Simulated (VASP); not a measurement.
**Li: 7 runs along one coordinate**

System: Li (P6₃/mmc, 2 atoms in the cell).
Method: Kohn-Sham DFT of a periodic cell, r2SCAN, VASP PAW PBE potentials, recommended, no spin polarisation (VASP 6.6.1).

The 7 runs differ only in the geometry, by an even scaling of the cell at fixed fractional positions. The structure derives from an entry of the Crystallography Open Database.

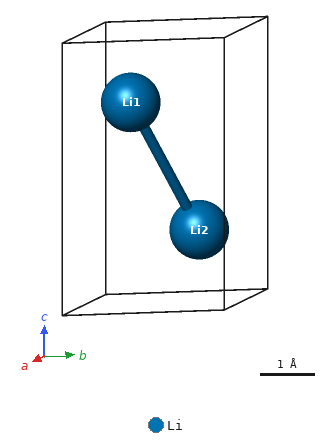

Figure 1. The structure of run 4 (ball-and-stick view of the cell of the calculation, seen slightly off an axis; atoms are numbered from 1 in the order of the input).

**INCAR of run 4**
```
SYSTEM = Li
PREC     = Accurate       ! precision mode
ENCUT    = 520            ! plane-wave cutoff, eV
EDIFF    = 1E-7           ! SCF threshold, eV
ISMEAR   = -1             ! smearing method
SIGMA    = 0.05           ! smearing width, eV
LREAL    = .False.        ! projectors in reciprocal space
LASPH    = .True.         ! aspherical terms in the spheres
NELM     = 80             ! most SCF steps
ALGO     = Normal         ! electronic algorithm
ISIF     = 2              ! what is computed and relaxed
LWAVE    = .False.        ! write WAVECAR
LCHARG   = .False.        ! write CHGCAR
METAGGA  = R2SCAN         ! meta-GGA
LMIXTAU  = .True.       
NBANDS   = 10             ! bands
```

**KPOINTS of run 4**
```
regular mesh
0
Gamma
  10 10 5
  0 0 0
```

**POSCAR of run 4**
```
Li
1.0
    3.1110000000      0.0000000000      0.0000000000
   -1.5555000000      2.6942050312      0.0000000000
    0.0000000000      0.0000000000      5.0930000000
Li
2
Direct
    0.6666666667      0.3333333333      0.7500000000
    0.3333333333      0.6666666667      0.2500000000
```

Command:
```bash
cat potpaw_PBE.64/Li_sv/POTCAR > POTCAR
mpirun -np 1 vasp_std > vasp.out
```

Run 2 has the same physical settings and fractional positions; its lattice vectors (Å) are:
```
   3.068954    0.000000    0.000000
  -1.534477    2.657792    0.000000
   0.000000    0.000000    5.024167
```

**Results, with one run withheld**

```tsv
run	volume per atom (Å³)	free energy per atom, from the lowest run given (meV)	pressure (GPa)
1	20.063	3.52	0.36
2	20.490	?	?
3	20.917	0.72	−0.04
4	21.344	0.00	−0.20
5	21.771	0.31	−0.60
6	22.198	1.95	−1.06
7	22.625	4.72	−1.29
```

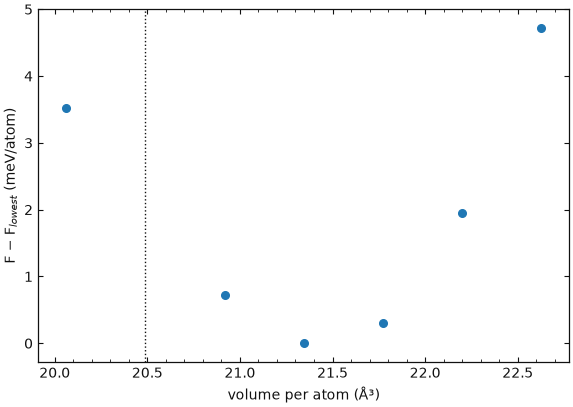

Figure 2. Free energy per atom of the runs given; the dotted line marks run 2.

Estimate the energy of run 2 from the others.

A cubic polynomial in V^(−2/3) (the Birch–Murnaghan form), fitted to the 6 runs given, misses them by at most 0.08 meV per atom. With x = V^(−2/3) − 0.12950 Å⁻², it reads F = 0.022251 − 36.76 x + 1.7427e+05 x² − 1.1565e+07 x³ (meV per atom). At run 2 it gives 1.96 meV per atom, and the run itself gives 1.92. The slope of the fit gives a pressure −dF/dV of 0.56 GPa there, and the run prints 0.11 GPa. The two needn't agree exactly: the fit is approximate, and the printed stress carries an error of its own. The fit has its minimum at 21.432 Å³ per atom, where V d²F/dV² gives 19 GPa. Cell shape and fractional positions are held, so this is the stiffness under even scaling; the relaxed bulk modulus wasn't computed.

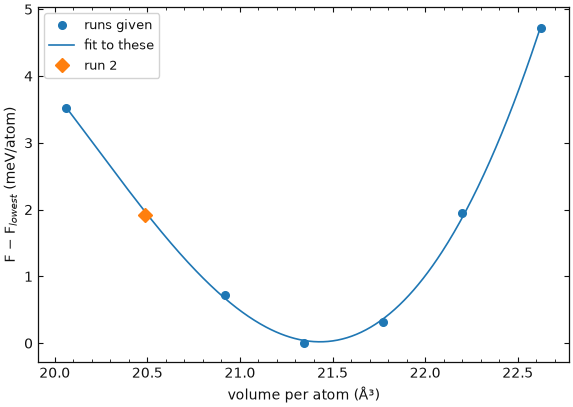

Figure 3. The fit and the withheld run.

**OSZICAR and lines of OUTCAR (run 2)**
```
N       E                     dE             d eps       ncg     rms          rms(c)
DAV:   1     0.612157798237E+01    0.61216E+01   -0.35578E+03   602   0.818E+02
DAV:   2    -0.350026746447E+01   -0.96218E+01   -0.94187E+01   826   0.708E+01
DAV:   3    -0.522627896639E+01   -0.17260E+01   -0.17177E+01   889   0.388E+01
DAV:   4    -0.532848723284E+01   -0.10221E+00   -0.10206E+00   840   0.704E+00
DAV:   5    -0.532896467004E+01   -0.47744E-03   -0.47744E-03   889   0.703E-01    0.193E-01
DAV:   6    -0.501353647876E+01    0.31543E+00   -0.40816E-01   910   0.316E+00    0.559E-01
DAV:   7    -0.497043512162E+01    0.43101E-01   -0.67370E-03   861   0.685E-01    0.477E-01
[...]
DAV:  22    -0.476918305235E+01    0.10486E-04   -0.80292E-07   644   0.154E-02    0.368E-03
DAV:  23    -0.476920431163E+01   -0.21259E-04   -0.42328E-07   616   0.711E-03    0.242E-03
DAV:  24    -0.476920542740E+01   -0.11158E-05   -0.10733E-07   350   0.380E-03    0.179E-03
DAV:  25    -0.476920862522E+01   -0.31978E-05   -0.14582E-07   357   0.461E-03    0.111E-03
DAV:  26    -0.476921009298E+01   -0.14678E-05   -0.97709E-08   336   0.335E-03    0.655E-04
DAV:  27    -0.476921181801E+01   -0.17250E-05   -0.61917E-08   336   0.283E-03    0.453E-04
DAV:  28    -0.476921386965E+01   -0.20516E-05   -0.31954E-08   336   0.191E-03    0.403E-04
DAV:  29    -0.476921560361E+01   -0.17340E-05   -0.30974E-08   336   0.165E-03    0.252E-04
DAV:  30    -0.476921606044E+01   -0.45683E-06   -0.28467E-08   336   0.150E-03
   1 F= -.47692161E+01 E0= -.47659103E+01  d E =-.661149E-02
[... from OUTCAR:]
  free energy    TOTEN  =        -4.76921606 eV
  energy without entropy =       -4.76260457  energy(sigma->0) =       -4.76591031
 E-fermi :   0.5888     XC(G=0):  -7.4206     alpha+bet : -7.3001
  free  energy   TOTEN  =        -4.7692160604 eV
  energy  without entropy=       -4.7626045667  energy(sigma->0) =       -4.76591031
```

Wall-clock times with 2 atoms in the input: r2SCAN equation of state (6 runs), 51 to 66 s each; r2SCAN single point, 1.7 min. They ran on one MPI rank of Intel Xeon Platinum 8259CL (Skylake/Cascade Lake). This isn't a like-for-like benchmark. The hosts were shared with other jobs, which can slow a run.
